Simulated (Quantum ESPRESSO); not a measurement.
Run report: Sb2Au, projected density-of-states run (part 4 of 4)

Continued. System: Sb2Au (3 atoms in the cell). Method: Kohn-Sham DFT of a periodic cell, rev-vdW-DF2, GBRV 1.5 LDA, no spin polarisation (Quantum ESPRESSO 7.5); cutoff 367.35 eV, 5×5×4 k-mesh, Gaussian smearing of 0.05 eV. The structure derives from an entry of the Crystallography Open Database. The settings are looser than a standard set-up, so the numbers are not reference values.

Geometry of the input (Å; fractional positions):
```
-0.0171  3.5923  3.3030
3.2028  0.0789  3.2070
3.4701  3.7635  -0.1884
Sb 0.2495  0.2510  0.2488
Sb 0.7491  0.7527  0.7457
Au 0.0014  0.9963  0.0055
```

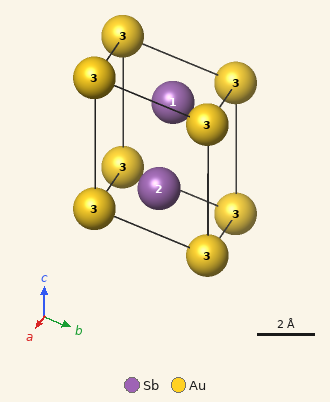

*The input geometry (spheres-only view of the reduced cell, seen slightly off an axis; atoms are numbered from 1 in the order of the input).*

### What the program printed, continued
```
   -18.9139 -18.8930 -18.8806 -18.8782 -18.8746 -18.8713 -18.8587 -18.8558
   -18.8448 -18.8206  -0.1694   1.5481   5.0860   5.2574   5.6067   5.9923
     6.1318   6.8301   7.9389   8.6936  11.0002  12.2005  12.8326  12.9566
    16.2758  17.1206  18.1383  18.4757  19.1614

     occupation numbers
     1.0000   1.0000   1.0000   1.0000   1.0000   1.0000   1.0000   1.0000
     1.0000   1.0000   1.0000   1.0000   1.0000   1.0000   1.0000   1.0000
     1.0000   1.0000   1.0000   1.0000   0.0000   0.0000   0.0000   0.0000
     0.0000   0.0000   0.0000   0.0000   0.0000

          k = 0.0362 0.3038 0.2607 (  1305 PWs)   bands (ev):

   -18.9306 -18.9278 -18.9107 -18.9032 -18.8856 -18.8798 -18.8673 -18.8640
   -18.8610 -18.8488  -0.5576   2.0501   4.9880   5.2272   5.7120   5.9960
     6.3805   6.5574   8.7028   9.2861  10.1513  11.0918  13.3058  13.4299
    14.9429  17.2047  17.4693  18.8123  19.2901

     occupation numbers
     1.0000   1.0000   1.0000   1.0000   1.0000   1.0000   1.0000   1.0000
     1.0000   1.0000   1.0000   1.0000   1.0000   1.0000   1.0000   1.0000
     1.0000   1.0000   1.0000   1.0000   1.0000   0.0000   0.0000   0.0000
     0.0000   0.0000   0.0000   0.0000   0.0000

          k =-0.4709-0.1751 0.7790 (  1301 PWs)   bands (ev):

   -18.9144 -18.9078 -18.9053 -18.8916 -18.8848 -18.8798 -18.8707 -18.8628
   -18.8530 -18.8422  -0.1464   1.7940   5.0103   5.2219   5.3340   5.8117
     6.0755   6.4547   7.6737   8.9024  11.6329  12.5350  13.1922  13.4062
    16.1739  17.3021  17.8385  18.6239  19.8488

     occupation numbers
     1.0000   1.0000   1.0000   1.0000   1.0000   1.0000   1.0000   1.0000
     1.0000   1.0000   1.0000   1.0000   1.0000   1.0000   1.0000   1.0000
     1.0000   1.0000   1.0000   1.0000   0.0000   0.0000   0.0000   0.0000
     0.0000   0.0000   0.0000   0.0000   0.0000

          k =-0.3019-0.0155 0.6062 (  1297 PWs)   bands (ev):

   -18.9215 -18.9029 -18.8982 -18.8856 -18.8758 -18.8717 -18.8676 -18.8603
   -18.8492 -18.8340   0.6913   0.9044   4.8030   5.1001   5.3960   5.9270
     6.0125   6.1349   7.5114   9.7079  10.9281  13.0221  13.1793  14.1485
    15.2556  17.1709  18.5341  19.3813  20.0255

     occupation numbers
     1.0000   1.0000   1.0000   1.0000   1.0000   1.0000   1.0000   1.0000
     1.0000   1.0000   1.0000   1.0000   1.0000   1.0000   1.0000   1.0000
     1.0000   1.0000   1.0000   1.0000   0.0000   0.0000   0.0000   0.0000
     0.0000   0.0000   0.0000   0.0000   0.0000

          k = 0.0246 0.0066 0.5840 (  1304 PWs)   bands (ev):

   -18.9324 -18.8992 -18.8966 -18.8930 -18.8846 -18.8791 -18.8689 -18.8659
   -18.8556 -18.8499   0.3619   1.4382   4.4818   5.3251   5.6387   5.9998
     6.3092   6.7098   7.0475   7.4908  11.2827  13.0294  13.7116  14.2327
    16.1133  17.9238  18.2380  18.8335  19.5793

     occupation numbers
     1.0000   1.0000   1.0000   1.0000   1.0000   1.0000   1.0000   1.0000
     1.0000   1.0000   1.0000   1.0000   1.0000   1.0000   1.0000   1.0000
     1.0000   1.0000   1.0000   1.0000   0.0000   0.0000   0.0000   0.0000
     0.0000   0.0000   0.0000   0.0000   0.0000

          k = 0.1936 0.1662 0.4112 (  1298 PWs)   bands (ev):

   -18.9157 -18.9113 -18.9026 -18.8993 -18.8775 -18.8748 -18.8685 -18.8560
   -18.8548 -18.8457  -0.1344   1.4879   5.1272   5.2591   5.6577   5.9375
     6.1082   7.3616   8.2337   8.6829  10.4831  11.4763  11.9884  12.6997
    16.3485  17.3772  18.0616  19.0592  20.3110

     occupation numbers
     1.0000   1.0000   1.0000   1.0000   1.0000   1.0000   1.0000   1.0000
     1.0000   1.0000   1.0000   1.0000   1.0000   1.0000   1.0000   1.0000
     1.0000   1.0000   1.0000   1.0000   1.0000   0.0000   0.0000   0.0000
     0.0000   0.0000   0.0000   0.0000   0.0000

          k =-0.3135-0.3127 0.9295 (  1301 PWs)   bands (ev):

   -18.9161 -18.9123 -18.9000 -18.8926 -18.8848 -18.8827 -18.8796 -18.8699
   -18.8615 -18.8478   0.0761   1.2309   5.1295   5.1676   5.5763   5.9387
     6.0460   7.2592   8.7304   9.3665   9.5997  11.2003  11.4999  14.2898
    16.0319  16.7173  17.8706  19.5606  20.5252

     occupation numbers
     1.0000   1.0000   1.0000   1.0000   1.0000   1.0000   1.0000   1.0000
     1.0000   1.0000   1.0000   1.0000   1.0000   1.0000   1.0000   1.0000
     1.0000   1.0000   1.0000   1.0000   1.0000   0.0000   0.0000   0.0000
     0.0000   0.0000   0.0000   0.0000   0.0000

          k =-0.1445-0.1531 0.7567 (  1306 PWs)   bands (ev):

   -18.9138 -18.9111 -18.9023 -18.8993 -18.8969 -18.8858 -18.8830 -18.8761
   -18.8473 -18.8375   0.8332   0.9843   4.3024   5.3772   5.4485   5.9081
     6.0182   6.3978   7.5382   8.3565  11.8348  12.2404  13.0742  14.1232
    16.1260  17.8728  18.2857  19.3882  20.2037

     occupation numbers
     1.0000   1.0000   1.0000   1.0000   1.0000   1.0000   1.0000   1.0000
     1.0000   1.0000   1.0000   1.0000   1.0000   1.0000   1.0000   1.0000
     1.0000   1.0000   1.0000   1.0000   0.0000   0.0000   0.0000   0.0000
     0.0000   0.0000   0.0000   0.0000   0.0000

          k =-0.6052 0.5571-0.0180 (  1298 PWs)   bands (ev):

   -18.9206 -18.9046 -18.8989 -18.8901 -18.8806 -18.8735 -18.8693 -18.8543
   -18.8481 -18.8339   0.8845   1.1314   4.1287   5.5168   5.6462   5.8375
     5.8551   6.3869   7.0383   8.0898  12.1498  12.2392  13.2514  14.5457
    16.0682  17.9476  18.3229  19.5268  20.0814

     occupation numbers
     1.0000   1.0000   1.0000   1.0000   1.0000   1.0000   1.0000   1.0000
     1.0000   1.0000   1.0000   1.0000   1.0000   1.0000   1.0000   1.0000
     1.0000   1.0000   1.0000   1.0000   0.0000   0.0000   0.0000   0.0000
     0.0000   0.0000   0.0000   0.0000   0.0000

          k =-0.4361 0.7167-0.1908 (  1302 PWs)   bands (ev):

   -18.9154 -18.9031 -18.9004 -18.8997 -18.8893 -18.8817 -18.8712 -18.8652
   -18.8563 -18.8514   0.7603   0.9084   4.8592   5.2633   5.5127   5.8460
     5.9801   6.1423   7.6523   9.4616  10.2176  12.4426  13.1347  13.4485
    16.2630  17.3490  18.0112  19.2219  20.5149

     occupation numbers
     1.0000   1.0000   1.0000   1.0000   1.0000   1.0000   1.0000   1.0000
     1.0000   1.0000   1.0000   1.0000   1.0000   1.0000   1.0000   1.0000
     1.0000   1.0000   1.0000   1.0000   1.0000   0.0000   0.0000   0.0000
     0.0000   0.0000   0.0000   0.0000   0.0000

          k =-0.9432 0.2378 0.3275 (  1308 PWs)   bands (ev):

   -18.9241 -18.9147 -18.9047 -18.8997 -18.8945 -18.8875 -18.8732 -18.8696
   -18.8670 -18.8620   0.4481   0.9964   5.1340   5.2685   5.4310   5.9081
     5.9543   6.7473   8.1693   9.3877   9.6333  11.9127  12.1285  14.1348
    16.4764  16.7519  17.9539  18.9795  20.4238

     occupation numbers
     1.0000   1.0000   1.0000   1.0000   1.0000   1.0000   1.0000   1.0000
     1.0000   1.0000   1.0000   1.0000   1.0000   1.0000   1.0000   1.0000
     1.0000   1.0000   1.0000   1.0000   1.0000   0.0000   0.0000   0.0000
     0.0000   0.0000   0.0000   0.0000   0.0000

          k =-0.7742 0.3974 0.1547 (  1299 PWs)   bands (ev):

   -18.9231 -18.8983 -18.8934 -18.8891 -18.8830 -18.8728 -18.8687 -18.8670
   -18.8551 -18.8396   0.5454   1.2209   4.7896   5.0633   5.5047   5.8220
     6.1473   6.2774   7.4213   9.4812  10.0247  12.3009  13.1272  14.2531
    15.3481  18.0787  18.8610  20.0881  20.3056

     occupation numbers
     1.0000   1.0000   1.0000   1.0000   1.0000   1.0000   1.0000   1.0000
     1.0000   1.0000   1.0000   1.0000   1.0000   1.0000   1.0000   1.0000
     1.0000   1.0000   1.0000   1.0000   1.0000   0.0000   0.0000   0.0000
     0.0000   0.0000   0.0000   0.0000   0.0000

          k =-0.4477 0.4194 0.1325 (  1281 PWs)   bands (ev):

   -18.8945 -18.8929 -18.8834 -18.8807 -18.8686 -18.8551 -18.8544 -18.8428
   -18.8374 -18.8345   0.4817   0.9936   5.1186   5.2387   5.3647   5.8746
     5.9798   6.6398   8.1451   8.8313  10.0882  11.7210  13.3774  13.9362
    16.3531  16.4890  18.8116  19.7164  20.2981

     occupation numbers
     1.0000   1.0000   1.0000   1.0000   1.0000   1.0000   1.0000   1.0000
     1.0000   1.0000   1.0000   1.0000   1.0000   1.0000   1.0000   1.0000
     1.0000   1.0000   1.0000   1.0000   1.0000   0.0000   0.0000   0.0000
     0.0000   0.0000   0.0000   0.0000   0.0000

          k =-0.2787 0.5791-0.0403 (  1297 PWs)   bands (ev):

   -18.9166 -18.9119 -18.9069 -18.8923 -18.8806 -18.8780 -18.8624 -18.8489
   -18.8472 -18.8426   0.3046   1.5687   4.4191   5.3272   5.5812   5.7411
     6.0171   6.2383   7.2693   9.0077  11.0623  12.7867  13.1951  14.1811
    16.1630  17.8326  18.6070  18.7142  20.0638

     occupation numbers
     1.0000   1.0000   1.0000   1.0000   1.0000   1.0000   1.0000   1.0000
     1.0000   1.0000   1.0000   1.0000   1.0000   1.0000   1.0000   1.0000
     1.0000   1.0000   1.0000   1.0000   0.0000   0.0000   0.0000   0.0000
     0.0000   0.0000   0.0000   0.0000   0.0000

          k =-0.7858 0.1001 0.4780 (  1305 PWs)   bands (ev):

   -18.9316 -18.9292 -18.9069 -18.8869 -18.8823 -18.8794 -18.8753 -18.8647
   -18.8520 -18.8511   0.2675   1.6385   4.3472   5.3642   5.6034   5.7353
     5.9766   6.3185   7.1846   8.6787  11.7412  12.9256  13.2017  13.9944
    16.1954  17.7529  18.7872  19.0599  19.4210

     occupation numbers
     1.0000   1.0000   1.0000   1.0000   1.0000   1.0000   1.0000   1.0000
     1.0000   1.0000   1.0000   1.0000   1.0000   1.0000   1.0000   1.0000
     1.0000   1.0000   1.0000   1.0000   0.0000   0.0000   0.0000   0.0000
     0.0000   0.0000   0.0000   0.0000   0.0000

          k =-0.6168 0.2598 0.3052 (  1288 PWs)   bands (ev):

   -18.9062 -18.8940 -18.8804 -18.8777 -18.8760 -18.8744 -18.8689 -18.8520
   -18.8483 -18.8433   0.3566   1.1738   5.0449   5.1944   5.3649   5.8230
     6.0480   6.4919   7.9505   9.2132  10.4124  11.5440  13.4527  14.0004
    15.9019  16.8228  18.7584  19.3722  20.6116

     occupation numbers
     1.0000   1.0000   1.0000   1.0000   1.0000   1.0000   1.0000   1.0000
     1.0000   1.0000   1.0000   1.0000   1.0000   1.0000   1.0000   1.0000
     1.0000   1.0000   1.0000   1.0000   1.0000   0.0000   0.0000   0.0000
     0.0000   0.0000   0.0000   0.0000   0.0000

     the Fermi energy is    10.6731 ev

!    total energy              =    -485.07399177 Ry
     estimated scf accuracy    <          3.4E-10 Ry
     smearing contrib. (-TS)   =      -0.00005939 Ry
     internal energy E=F+TS    =    -485.07393239 Ry

     The total energy is F=E-TS. E is the sum of the following terms:
     one-electron contribution =    -167.92057875 Ry
     hartree contribution      =     112.44874688 Ry
     xc contribution           =    -149.97726961 Ry
     ewald contribution        =    -279.62483091 Ry

     convergence has been achieved in  10 iterations

     -----------------------------------------------
     Non-local corr. energy    =       1.49230890 Ry
     -----------------------------------------------

     Forces acting on atoms (cartesian axes, Ry/au):

     atom    1 type  1   force =    -0.00318208    0.00061785   -0.00223366
     atom    2 type  1   force =     0.00253136    0.00392009    0.00122966
     atom    3 type  2   force =     0.00065072   -0.00453794    0.00100400
     The non-local contrib.  to forces
     atom    1 type  1   force =    -0.02791877   -0.08685653    0.07995959
     atom    2 type  1   force =     0.02068475    0.05192566   -0.07258914
     atom    3 type  2   force =     0.00010887    0.00412454   -0.00060496
     The ionic contribution  to forces
     atom    1 type  1   force =     0.41862881    1.76194596   -1.36472038
     atom    2 type  1   force =    -0.40463467   -1.32533477    1.28437097
     atom    3 type  2   force =    -0.01399414   -0.43661119    0.08034941
     The local contribution  to forces
     atom    1 type  1   force =    -0.39428409   -1.67462921    1.28273373
     atom    2 type  1   force =     0.38680767    1.27753027   -1.21081852
     atom    3 type  2   force =     0.01450808    0.42510558   -0.07818532
     The core correction contribution to forces
     atom    1 type  1   force =     0.00044029    0.00016418   -0.00024598
     atom    2 type  1   force =    -0.00028342   -0.00019591    0.00023442
     atom    3 type  2   force =     0.00007313    0.00284181   -0.00058582
     The Hubbard contrib.    to forces
     atom    1 type  1   force =     0.00000000    0.00000000    0.00000000
     atom    2 type  1   force =     0.00000000    0.00000000    0.00000000
     atom    3 type  2   force =     0.00000000    0.00000000    0.00000000
     The SCF correction term to forces
     atom    1 type  1   force =    -0.00000219   -0.00000737    0.00000465
     atom    2 type  1   force =     0.00000316   -0.00000597   -0.00000280
     atom    3 type  2   force =     0.00000092    0.00000052   -0.00000404

     Total force =     0.007798     Total SCF correction =     0.000012

     Computing stress (Cartesian axis) and pressure

     -----------------------------------------------
     Non-local corr. energy    =       1.49230890 Ry
     -----------------------------------------------

          total   stress  (Ry/bohr**3)                   (kbar)     P=     -462.70
  -0.00312747   0.00001387   0.00002548         -460.07        2.04        3.75
   0.00001387  -0.00322869  -0.00005556            2.04     -474.96       -8.17
   0.00002548  -0.00005556  -0.00307993            3.75       -8.17     -453.07

     kinetic stress (kbar)  17374.49     25.40    -14.94
                               25.40  17379.49    -10.98
                              -14.94    -10.98  17387.88

     local   stress (kbar)   5605.47   1062.79   -916.72
                             1062.79   7792.28   -166.64
                             -916.72   -166.64   5488.16

     nonloc. stress (kbar)  -2981.36    -12.81     15.91
                              -12.81  -2990.11      0.65
                               15.91      0.65  -2972.63

     hartree stress (kbar)  10348.10   -356.20    313.30
                             -356.20   9425.98     63.12
                              313.30     63.12  10390.47

     exc-cor stress (kbar)  19339.52     -1.77      1.45
                               -1.77  19339.41      0.16
                                1.45      0.16  19340.06

     corecor stress (kbar) -25703.03     -1.26      0.65
                               -1.26 -25704.20      0.95
                                0.65      0.95 -25703.87

     ewald   stress (kbar) -24598.57   -715.07    604.96
                             -715.07 -25873.02    104.69
                              604.96    104.69 -24538.22

     hubbard stress (kbar)      0.00      0.00      0.00
                                0.00      0.00      0.00
                                0.00      0.00      0.00

     DFT-D   stress (kbar)      0.00      0.00      0.00
                                0.00      0.00      0.00
                                0.00      0.00      0.00

     XDM     stress (kbar)      0.00      0.00      0.00
                                0.00      0.00      0.00
                                0.00      0.00      0.00

     dft-nl  stress (kbar)    155.31      0.96     -0.84
                                0.96    155.22     -0.11
                               -0.84     -0.11    155.07

     TS-vdW  stress (kbar)      0.00      0.00      0.00
                                0.00      0.00      0.00
                                0.00      0.00      0.00

     MDB     stress (kbar)      0.00      0.00      0.00
                                0.00      0.00      0.00
                                0.00      0.00      0.00

     3D-RISM stress (kbar)      0.00      0.00      0.00
                                0.00      0.00      0.00
                                0.00      0.00      0.00

=------------------------------------------------------------------------------=
   JOB DONE.
=------------------------------------------------------------------------------=
```

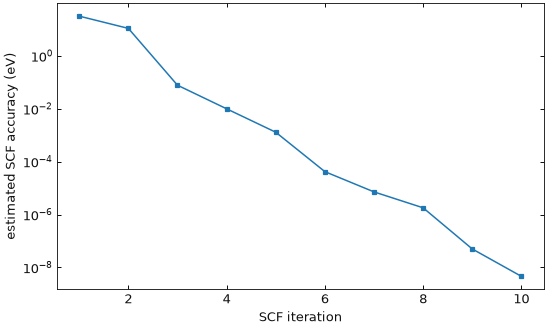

*Convergence of the self-consistent field: estimated SCF accuracy against the iteration.*

The field takes 10 iterations in all.

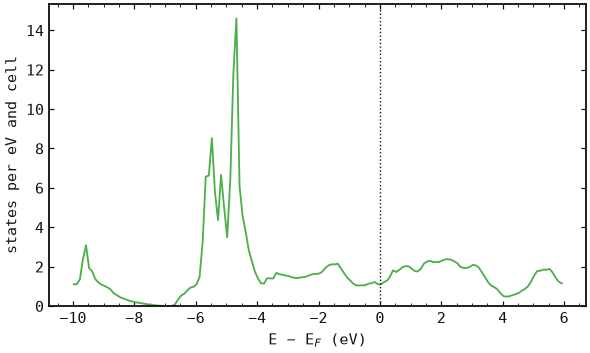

*Density of states from the levels on the mesh of the run, whose fine structure reflects that mesh, with energies from the Fermi level of the run.*

At the top of the window the curve may fall because the computed bands end.

Cost: the Quantum ESPRESSO run behind this (3 atoms in its input) needed 7.2 min on one thread of Intel Xeon Platinum 8488C (Sapphire Rapids). The host was shared, so the time is rough.
